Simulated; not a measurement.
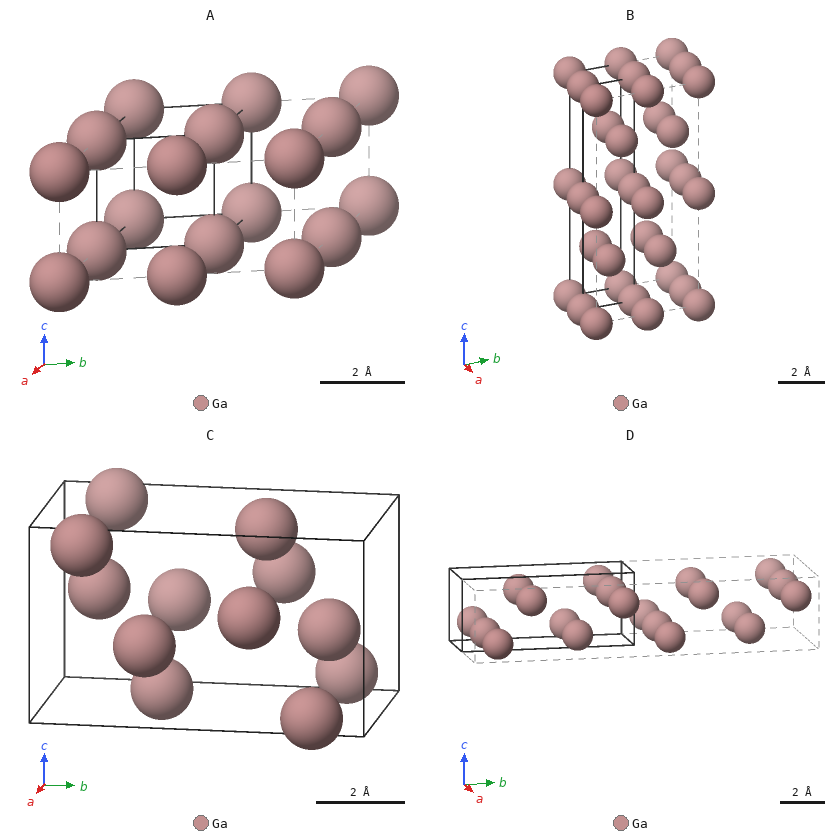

Four structures of Ga, each relaxed to rest (conventional cells in solid outline, small ones repeated, each panel with its own scale). Method: DFT PBE, scalar-relativistic, plane waves, PAW, without spin polarisation.

### What are the structures shown?

A: simple hexagonal, P6/mmm; B: double hexagonal close-packed (α-La type), P6_3/mmc; C: 8 atoms a cell on a base-centred orthorhombic lattice, Cmce; D: 4 atoms a cell on a base-centred orthorhombic lattice, Cmcm.

### Rank them by energy, lowest first.

C, then D (+15 meV/atom), B (+25 meV/atom) and A (+47 meV/atom), energies at zero smearing.

### Collect the results in a table.

| panel | structure | E − E(lowest) (meV/atom) | volume (Å³/atom) | gap (eV) |
| --- | --- | --- | --- | --- |
| C | Cmce | 0 | 20.3 | metal |
| D | Cmcm | 15 | 19.1 | metal |
| B | P6_3/mmc | 25 | 19.0 | metal |
| A | P6/mmm | 47 | 19.4 | metal |

### The same structures were relaxed again with PBEsol. Does the order change?

No, every level gives the same order.

| panel | PBE (meV/atom) | PBEsol (meV/atom) |
| --- | --- | --- |
| C | 0 | 0 |
| D | 15 | 10 |
| B | 25 | 23 |
| A | 47 | 44 |

Some of these may be structure types tried for this composition rather than known phases, and the most stable form need not be among them. Gaps are taken on the k-mesh, the band path or extra points of each run.

Wall-clock times: PBE single point (2 atoms), 13 s; PBE cell relaxation (3 runs), 37 s to 4.2 min each; PBEsol cell relaxation (4 runs), 42 s to 3.5 min each. They ran on one thread of Arm Neoverse V1 or Arm Neoverse V2 (where recorded). This isn't a like-for-like benchmark. Some hosts were shared, so the times are rough. The program was a development build.
